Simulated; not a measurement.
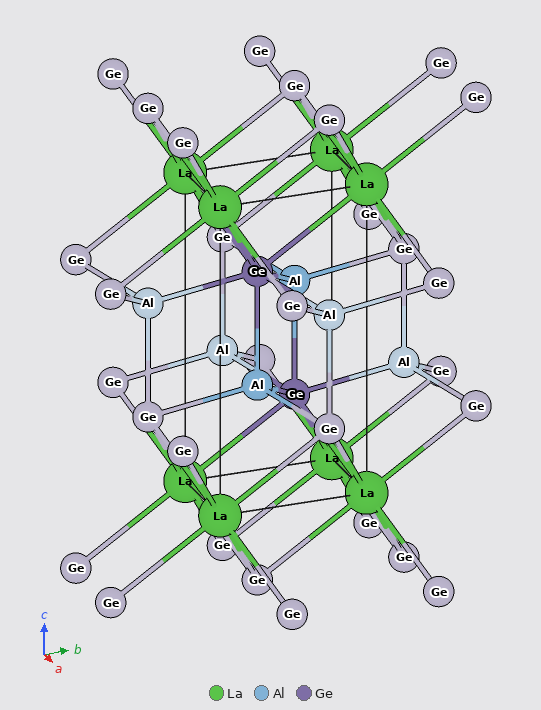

The image is a ball-and-stick drawing of a crystal, viewed slightly off an axis. Atoms at the boundary of the conventional unit cell (the box) are drawn once for each face, edge or corner they touch. Periodic images bonded to atoms of the box are shown as well, in fainter colours.

LaAl$_{2}$Ge$_{2}$, CaAl₂Si₂ type, space group P-3m1 (No. 164), a = 4.322 Å, b = 4.322 Å, c = 7.041 Å, α = 90.00°, β = 90.00°, γ = 120.00°. Starting structure: a structure as deposited in the Crystallography Open Database. Earlier steps of the study may have refined or changed the cell and positions. The program was used for an electronic-structure calculation on it.

This one geometry was computed with an electronic-structure code (DFT, plane waves, PAW) at four levels of theory: LDA, r2SCAN, PBEsol and PBE with spin-orbit coupling.

Which level gives the highest pressure at this volume, and what does that say about its equilibrium volume?

Highest: PBE with spin-orbit coupling (0.0 GPa), which points to the largest equilibrium volume. Lowest, with the smallest volume: LDA (-4.2 GPa). Levels within 0.5 GPa of each other can't be told apart.

How does the band gap change with the level of theory?

All levels give a metal.

Collect the results in a table.

| level | cutoff (eV) | k-mesh of the run's cell | gap (eV) | pressure (GPa) |
| --- | --- | --- | --- | --- |
| LDA | 420 | 8×8×4 | metal | -4.2 |
| r2SCAN | 500 | 8×8×4 | metal | -1.1 |
| PBEsol | 420 | 8×8×4 | metal | -2.5 |
| PBE with spin-orbit coupling | 420 | 8×8×4 | metal | 0.0 |

Gaps are taken on the k-mesh or band path of each run.

Wall-clock times with 5 atoms in the input: PBEsol single point, 12 s; LDA single point, 13 s; r2SCAN single point, 27 s; PBE single point with spin-orbit coupling, 68 s. They ran on 4 threads of Intel Xeon at 2.5 GHz (Skylake/Cascade Lake). Launch command: `dft run input.yaml --threads 4 --pin off --max-ram 8192MiB --backend cpu --events-out ev --progress --plain --runs-dir out`. This isn't a like-for-like benchmark. The hosts were shared, and the program was a development build.
